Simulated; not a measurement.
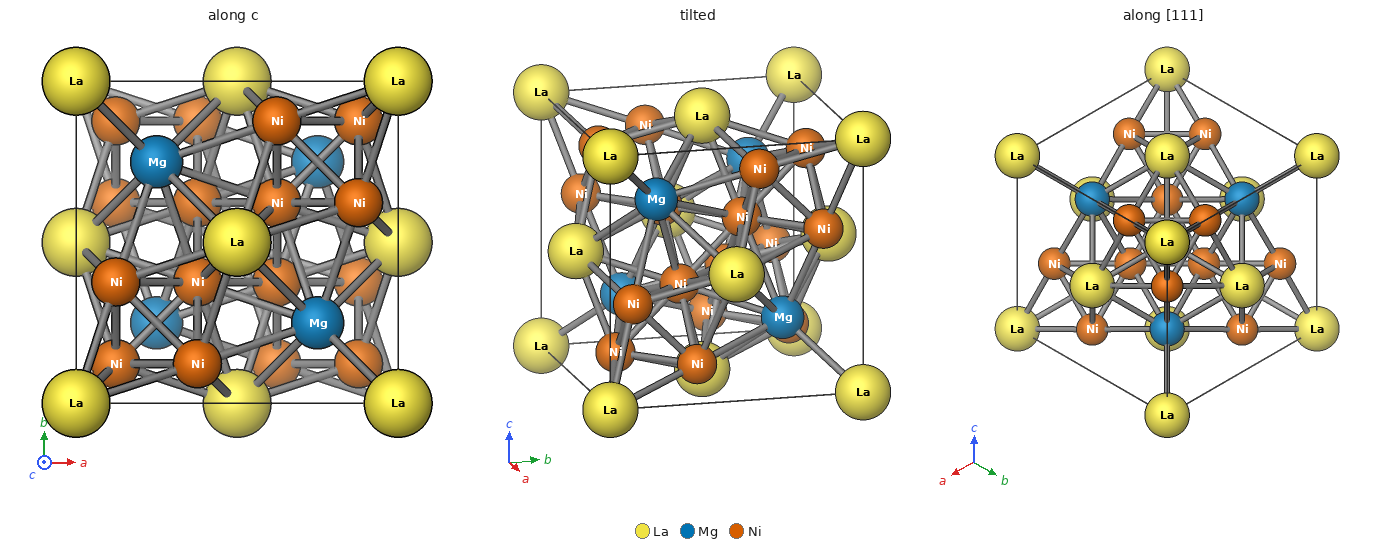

Ball-and-stick representation of a periodic structure, projected along the c axis, slightly off an axis and along [111]. The lines enclose the conventional unit cell; boundary atoms appear with their images.

Sticks mark La–Mg up to 3.35 Å, La–Ni up to 3.28 Å, Mg–Ni up to 3.23 Å, Ni–Ni up to 2.75 Å (cut-off distances).

Q: What is the chemical formula?

A: LaMgNi4. The cell holds 4 La, 4 Mg, 16 Ni, counting shared atoms by their share.

Q: Which of the Bravais lattices applies?

A: Face-centred cubic.

Q: What lies around Ni?

A: Each Ni has six Ni, three La and three Mg.

Q: What extended units do the bonds make?

A: The bonds build a three-dimensional framework.

Provenance: a structure listed in the Materials Project. The cell was then strained or its atoms displaced on purpose. It was set up as input for a calculation with the program.

Cost: the PBE relaxation with spin-orbit coupling behind this (6 atoms in its input) was stopped at its time limit after 2.9 min of wall time on 4 threads of Arm Neoverse V2, with a peak memory of 2.1 GiB. The host was shared, and the program was a development build.
